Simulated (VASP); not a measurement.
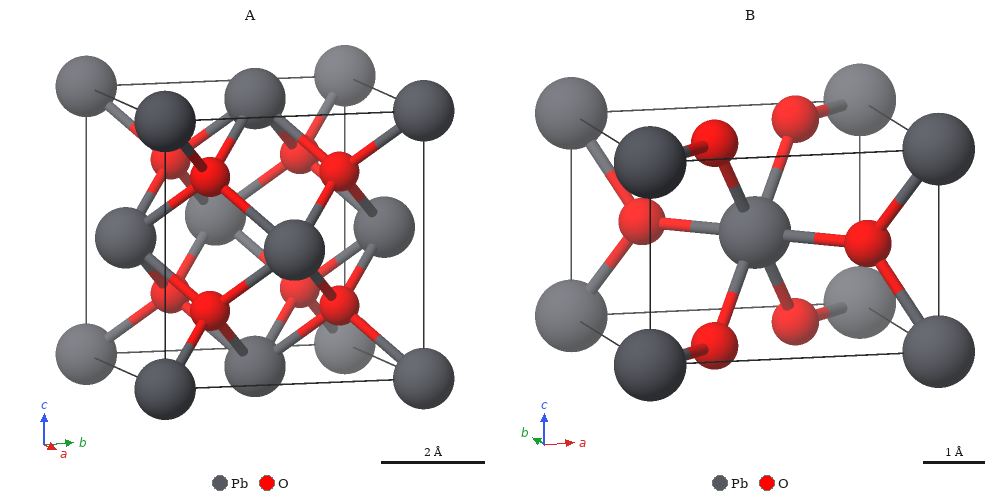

Two structures of PbO2, each relaxed (cell and atoms) at zero pressure; conventional cells in solid outline, small ones repeated, each panel with its own scale. Alike in all runs: VASP 6.6.1; functional LDA; VASP's PAW LDA potentials, release 64 (Pb_d, O); cutoff 600 eV; occupations fermi-dirac, width 0.05 eV; no spin polarisation; no spin-orbit coupling.

**Give the type and space group of each panel.**

A: fluorite (CaF₂ type), Fm-3m; B: rutile, P4₂/mnm.

**Rank them by energy, lowest first.**

B, then A (+61 meV/atom), static energies at zero smearing.

**Could pressure favour another of these structures?**

A is denser (12.3 against 13.8 Å³/atom), so pressure favours it. Setting PΔV equal to ΔE at fixed volumes gives a first estimate of 6.4 GPa for the crossing; compression of both forms, other phases and heat would move it.

**Collect the results in a table.**

| panel | space group | E − E(lowest) (meV/atom) | volume (Å³/atom) | gap (eV) |
| --- | --- | --- | --- | --- |
| B | P4₂/mnm | 0 | 13.8 | 0.11 |
| A | Fm-3m | 61 | 12.3 | metal |

The starts are database entries or structure types tried for this composition, and the most stable form need not be among them. Gaps are the least found among the computed k-points, which can miss the band edges.

Caveat: semilocal functionals underestimate gaps, so a compound with a small gap can come out metallic; spin-orbit coupling is left out, which shifts the gaps of compounds of heavy elements; gaps of a few tenths of an eV or less are fragile: at this level of theory the bands may already be inverted off the mesh, while measured gaps, where the compound is known, are often wider than semilocal functionals give.

Of two timed runs behind this (LDA cell relaxation; inputs of 3 to 6 atoms), the shorter took 27 s of wall time and the longer 6.9 min, on one MPI rank of Intel Xeon Platinum 8259CL (Skylake/Cascade Lake) or Intel Xeon Platinum 8488C (Sapphire Rapids). Launch command: `mpirun -np 1 vasp_std > vasp.out`. The hosts were shared with other jobs, which can slow a run.
